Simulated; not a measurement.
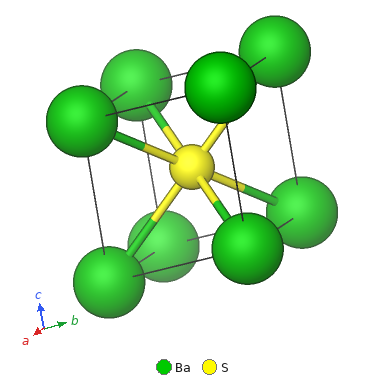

System: BaS, space group Fm-3m (No. 225). The picture shows the cell.

Input of the run:
```
crystal:
  lattice:
    - [0.0, 3.19375, 3.19375]
    - [3.19375, 0.0, 3.19375]
    - [3.19375, 3.19375, 0.0]
  atoms:
    - { symbol: Ba, position: [0.0, 0.0, 0.0] }
    - { symbol: S, position: [0.5, 0.5, 0.5] }
hamiltonian:
  xc: pbesol
  pseudopotentials: { kind: paw }
kpoints:
  mp_grid: { grid: [5, 5, 5] }
scf:
  occupations: { method: fixed }
output:
  forces: true
  stress: true
elastic:
  mode: relaxed_ion
  stencil: two_point
```

Run as:
```bash
dft run input.yaml --threads 2 --pin off --max-ram 5632MiB --backend cpu --events-out ev --progress --plain --runs-dir out
```

Calculation: plane-wave DFT, no spin polarisation; elastic constants in Voigt order on the axes of the given cell. Level: PBEsol.

k mesh 5×5×5; occupations fixed; potentials built-in PAW; wave cutoff 420 eV; density cutoff 1680 eV; program settings xc grid level 2, xc grid task forces.

What does the calculation give for the stiffness matrix in Voigt order?

All six eigenvalues of the matrix are positive (the least is 18.8 GPa), so the crystal is mechanically stable. Over all directions E runs from 49 to 86 GPa, a ratio of 1.76. E is 86 GPa along x, y and z alike, and 49 GPa along the body diagonal x + y + z. The Hill averages are K = 41 GPa and G = 25 GPa; K/G = 1.66.

Stiffness matrix C (GPa), Voigt order:
```tsv
	xx	yy	zz	yz	xz	xy
xx	91.2	16.3	16.3	0.0	0.0	0.0
yy	16.3	91.2	16.3	0.0	0.0	0.0
zz	16.3	16.3	91.2	0.0	0.0	0.0
yz	0.0	0.0	0.0	18.8	0.0	0.0
xz	0.0	0.0	0.0	0.0	18.8	0.0
xy	0.0	0.0	0.0	0.0	0.0	18.8
```

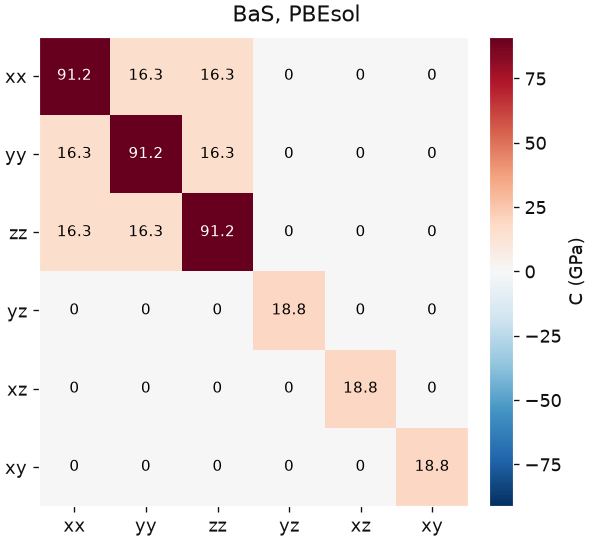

Run time: the PBEsol elastic-constant run behind this (2 atoms in its input) took 3.9 s (wall time) on 2 threads of Arm Neoverse V1, with a peak memory of 0.33 GiB. The host was shared with other jobs. The program was a development build.
